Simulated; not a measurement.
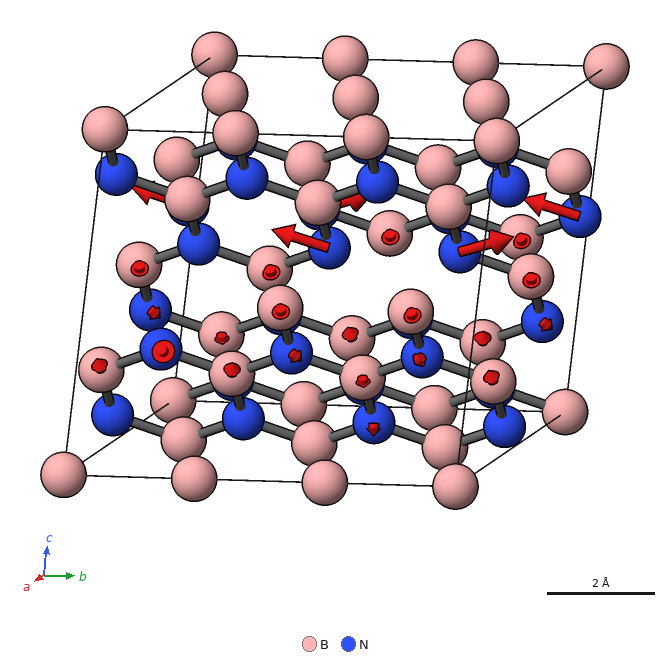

This is a relaxation of a defect cell of composition B11N12. The starting structure is drawn; red arrows show the displacements, 10 times their true length.

Style: ball-and-stick. Shown: the conventional cell (2 times the calculation's cell), slightly off an axis. Lengths and directions refer to the drawn axes.

Case: B vacancy, atoms relaxed.

All numbers below come from an electronic-structure code, DFT PBEsol, scalar-relativistic, plane waves, PAW. Settings: plane-wave cutoff 420 eV; k-point mesh 4 × 4 × 4; occupations gaussian; smearing width 0.05 eV; no spin polarisation; atoms relaxed in a fixed cell; force threshold 0.02 eV/Å; at most 50 steps.

### Atoms of which element are displaced furthest, and by how much?

Nitrogen: up to 0.12 Å, against 0.04 Å for boron.

### What did the optimiser do to the structure, and how much energy did it gain?

The energy falls by 0.447 eV per cell of the calculation in 5 accepted moves (6 points after the start). The largest force component goes from 2.1 to 0.0073 eV/Å. The line search rejected the trial step at point 3 of the run, counted from 0. The largest moves, 0.12 Å, are those of N atoms. By element the largest moves are N 0.12 Å, B 0.04 Å. The lattice vectors keep their values. Near-neighbour distances that change, for instance: B–N 1.446 → 1.391 Å, B–N 1.446 → 1.469 Å, B–N 1.446 → 1.432 Å. Bond angles that change, for instance: B–N–B 120.0° → 130.0°, N–B–N 120.0° → 113.6°, B–N–B 120.0° → 126.2°. Cost: 100 s on 4 threads of Arm Neoverse V1, on a shared host, peak memory 0.84 GiB.

Limits of the set-up: the cell has an odd number of electrons but was run without spin polarisation; the periodic images lie only 6.3 Å apart, so the values are limited by the cell's size.
